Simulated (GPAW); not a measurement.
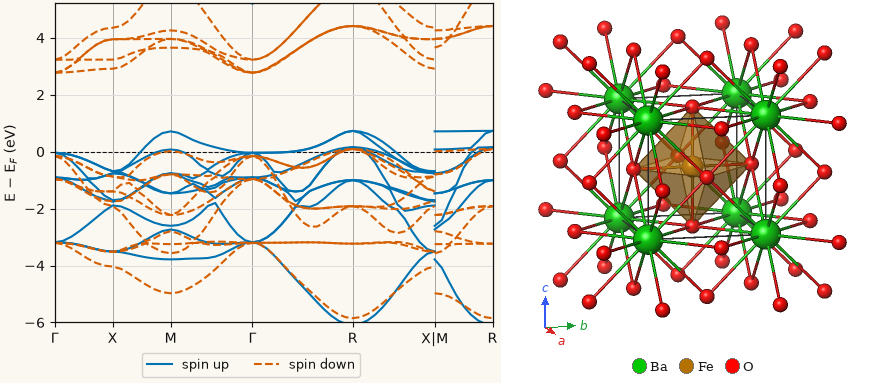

Band structure, beside the structure. Energies are counted from the Fermi level.

The material is cubic perovskite-type BaFeO3, space group Pm-3m (No. 221), 5 atoms in the cell; cubic a = 4.020 Å.

GPAW; PBEsol, Fe d U = 8 eV, PAW data sets generated in the run's folder for this functional, collinear spin, ferromagnetic start, no spin-orbit coupling, 6×6×6 k mesh, 800 eV cutoff, Fermi-Dirac smearing of 0.05 eV.

Does this material conduct, going by its bands?

A metal: bands cross the Fermi level along this path.

Which levels at R lie nearest to the Fermi level?

At R the nearest levels lie 1.00 eV below and 0.09 eV above the Fermi level.

The run ends ferromagnetic, with 4.16 μB a cell. A cell with one magnetic atom can't hold antiferromagnetic order, which such compounds often take. The k mesh is thin for a metal, so its Fermi level is uncertain. Bands are joined in order of energy, so crossings between the computed points show as kinks or gaps.

Timing: the PBEsol+U band structure behind this (5 atoms in its input) took 4.1 min of wall time on one thread of Arm Neoverse V2. The host was shared with other jobs.
